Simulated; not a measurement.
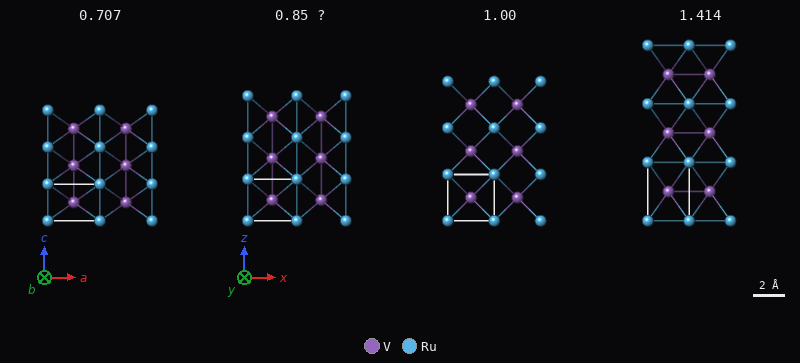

A scan of crystalline VRu (Pm-3m): the ratio of the cell's length along z to its lengths across, counted as 1 for the reference, is changed at fixed volume (a tetragonal or Bain path), with the atoms kept at their fractional coordinates. x, y and z are the Cartesian axes of the input. A ball-and-stick model of the cell of the calculation, repeated 2 × 2 × 3 with one cell outlined, seen along the b axis.

The calculation used an electronic-structure code, DFT PBEsol, scalar-relativistic, plane waves, PAW. (plane-wave cutoff 420 eV; k-point mesh 18 × 18 × 18; occupations gaussian; smearing width 0.15 eV; collinear spin). Energies (free energies at the smearing named) are counted from the cell as listed in its source, which wasn't relaxed.

| axial ratio over its reference value | energy change (meV/atom) |
| --- | --- |
| 0.707 | 576 |
| 0.780 | 296 |
| 0.850 | ? |
| 0.920 | 23 |
| 1.000 | 0 |
| 1.100 | 16 |
| 1.200 | 54 |
| 1.300 | 103 |
| 1.414 | 149 |

Estimate the missing energy from the other rows, and compare with the calculation.

A straight line between the two neighbours gives 160 meV/atom. A cubic through the four nearest rows (0.707, 0.780, 0.920, 1.000) gives, with Lagrange weights, (−0.1613)(576) + (0.6678)(296) + (0.6294)(23) + (−0.1359)(0) = 119 meV/atom. The calculation gives 105 meV/atom, so the cubic is 14 meV/atom too high and the straight line 55 meV/atom too high, as the curve bends upwards here.

The whole profile:

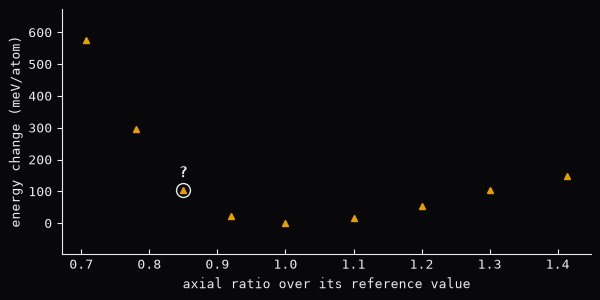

Run times: 9 of the runs behind this (PBEsol single point; inputs of 2 atoms) took 41 s to 2.4 min of wall time each (median 2.2 min), on one thread of Arm Neoverse V1. Launch command: `dft run input.yaml --threads 1 --pin off --max-ram 2560MiB --backend cpu --events-out ev --progress --plain --runs-dir out`. The hosts were shared with other jobs. The program was a development build.
